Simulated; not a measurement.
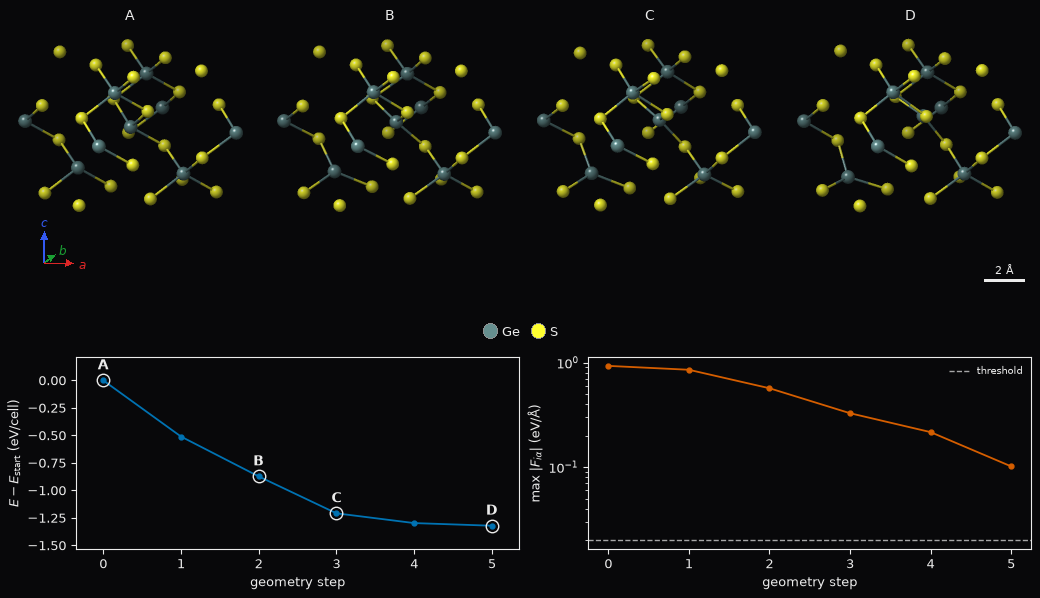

Frames of a relaxation of a defect cell of composition Ge8S15 (cell charge +2), marked on the history of the run. Style: ball-and-stick. Shown: the atoms within 5.8 Å of the atom that moves most (axes of the conventional cell (2 times the calculation's cell) (origin shifted)), slightly off an axis. Lengths and directions refer to the drawn axes.

Case: S vacancy, atoms relaxed.

These are results of DFT PBEsol, scalar-relativistic, plane waves, PAW, not measurements.

The input:
```yaml
crystal:
  lattice:
    - [5.5877519515, -5.5877519515, 0.0]
    - [-5.5877519515, -5.5877519515, 0.0]
    - [0.0, 0.0, -9.0175679912]
  atoms:
    - { symbol: Ge, position: [0.5, 0.0, 0.5] }
    - { symbol: Ge, position: [0.0, 0.0, 1.0] }
    - { symbol: Ge, position: [0.0, 0.5, 0.5] }
    - { symbol: Ge, position: [0.5, 0.5, 0.0] }
    - { symbol: Ge, position: [0.75, 0.25, 0.25] }
    - { symbol: Ge, position: [0.25, 0.25, 0.75] }
    - { symbol: Ge, position: [0.25, 0.75, 0.25] }
    - { symbol: Ge, position: [0.75, 0.75, 0.75] }
    - { symbol: S, position: [0.4936779677, 0.2563220323, 0.875] }
    - { symbol: S, position: [0.4936779677, 0.7563220323, 0.375] }
    - { symbol: S, position: [0.9936779677, 0.7563220323, 0.875] }
    - { symbol: S, position: [0.7436779677, 0.4936779677, 0.125] }
    - { symbol: S, position: [0.2436779677, 0.4936779677, 0.625] }
    - { symbol: S, position: [0.2436779677, 0.9936779677, 0.125] }
    - { symbol: S, position: [0.7436779677, 0.9936779677, 0.625] }
    - { symbol: S, position: [0.0063220323, 0.2436779677, 0.875] }
    - { symbol: S, position: [0.5063220323, 0.2436779677, 0.375] }
    - { symbol: S, position: [0.5063220323, 0.7436779677, 0.875] }
    - { symbol: S, position: [0.0063220323, 0.7436779677, 0.375] }
    - { symbol: S, position: [0.2563220323, 0.0063220323, 0.625] }
    - { symbol: S, position: [0.7563220323, 0.0063220323, 0.125] }
    - { symbol: S, position: [0.7563220323, 0.5063220323, 0.625] }
    - { symbol: S, position: [0.2563220323, 0.5063220323, 0.125] }
total_charge: 2
basis:
  ecutwfc: 420
kpoints:
  mp_grid: { grid: [4, 4, 4] }
hamiltonian:
  xc: pbesol
scf:
  occupations: { method: gaussian, width: 0.05 }
output:
  forces: true
  stress: true
  eigenvalues: true
  write_density: true
  write_potential: true
  elf: true
  volumetric_format: npy
relax:
  adjacent_minimum: "off"
  f_tol: 0.02
  max_steps: 50
```

Command:
```bash
dft run input.yaml --threads 4 --pin off --max-ram 9216MiB --backend cpu --events-out ev --progress --plain --runs-dir out
```

**What happens along the run?**

The run was cut off at its time limit before it had confirmed the relaxation, so the last structure need not be the relaxed one. The largest moves, 0.85 Å, are those of Ge3 and Ge5. Ge3 goes along [2 1 2]. By element the largest moves are Ge 0.85 Å, S 0.39 Å. The lattice vectors keep their values. Some distances before and after: Ge3–S13 2.232 → 2.149 Å, Ge3–S19 2.232 → 2.160 Å, Ge3–S22 2.232 → 2.183 Å, Ge6–S13 2.232 → 2.279 Å. Bond angles that change, for instance: Ge3–S22–Ge8 107.1° → 93.6°, S17–Ge5–S21 104.8° → 117.7°, S12–Ge5–S21 119.3° → 131.7°. The energy falls by 1.321 eV per cell of the calculation in 5 geometry steps. Largest force component: 0.93 eV/Å at the start, 0.1 eV/Å at the end. From step 0 to 2: Ge atoms move most (0.39 Å), energy −0.873 eV per cell of the calculation. From step 2 to 3: Ge atoms move most (0.20 Å), energy −0.335 eV per cell of the calculation. From step 3 to 5: Ge atoms move most (0.29 Å), energy −0.113 eV per cell of the calculation.

| step | E − E(0), meV/atom | largest force component, eV/Å |
| --- | --- | --- |
| 0 | 0.00 | 0.9319 |
| 1 | -22.18 | 0.8554 |
| 2 | -37.95 | 0.5694 |
| 3 | -52.53 | 0.3285 |
| 4 | -56.39 | 0.2166 |
| 5 | -57.43 | 0.1019 |

Limits of the set-up: the periodic images lie only 7.9 Å apart, so the values are limited by the cell's size; the cell is charged, on a uniform background, and energies carry no finite-size correction.

Run time: the PBEsol relaxation behind this (23 atoms in its input) was stopped at its time limit after 5.7 min of wall time on 4 threads of Arm Neoverse V2, with a peak memory of 2.3 GiB. The host was shared, and the program was a development build.
